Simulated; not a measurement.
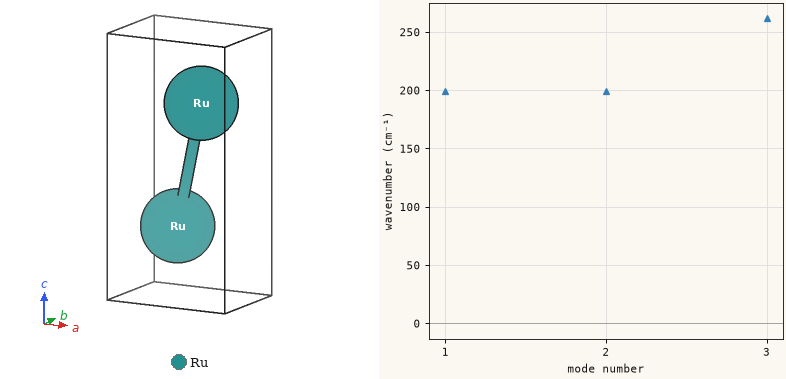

The figure shows the zone-centre optical phonon frequencies (the three acoustic modes are left out) for Ru, space group P6_3/mmc (No. 194). The conventional cell is drawn beside the plot.

Structure:
```
Ru
1.0
     2.69169    0.00000    0.00000
    -1.34585    2.33107    0.00000
     0.00000    0.00000    4.25174
Ru
2
Direct
  0.33333 0.66667 0.25000
  0.66667 0.33333 0.75000
```

Computed with an electronic-structure code: harmonic phonon frequencies at the zone centre with atoms at rest in the given cell, without the long-range term of polar modes, the three translations left out, imaginary frequencies are negative; plane waves with PAW datasets, Γ-centred k mesh. Level: PBEsol, no spin polarisation.

| setting | value |
| --- | --- |
| wave cutoff | 420 eV |
| k mesh | 18×18×10 |
| occupations | Fermi–Dirac |
| smearing width | 0.15 eV |
| pressure | 0 GPa |
| phonon method | linear response |

This calculation gives: highest mode 261.7 cm⁻¹ and lowest optical mode 199.6 cm⁻¹.

Now the cell is compressed by 3.9 % in volume, to 12.82 Å³/atom, with shape and atoms relaxed (pressure 15 GPa against 0). What happens?

The highest mode rises from 261.7 to 290.9 cm⁻¹ (+11 %) and the lowest optical mode rises from 199.6 to 211.6 cm⁻¹ (+6.0 %). The shift of the highest mode amounts to a Grüneisen parameter of 2.66.

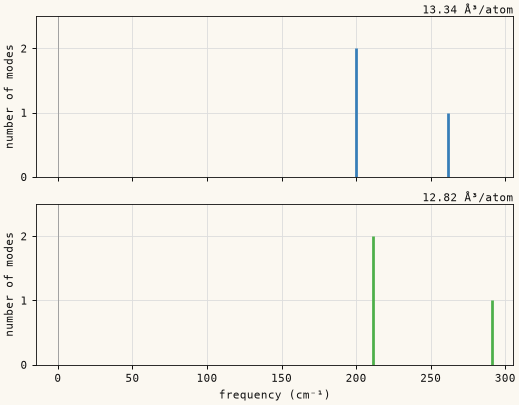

The two results together.

For both, limits of the calculation: metal sensitive to the k mesh.

Cost: of two timed runs behind this (PBEsol phonon), the shorter took 24 s of wall time and the longer 29 s, on one thread of AMD EPYC 9R45 (Zen 5). Launch command: `dft run input.yaml --threads 1 --pin off --max-ram 3072MiB --backend cpu --events-out ev --progress --plain --runs-dir out`. The hosts were shared with other jobs. The program was a development build.
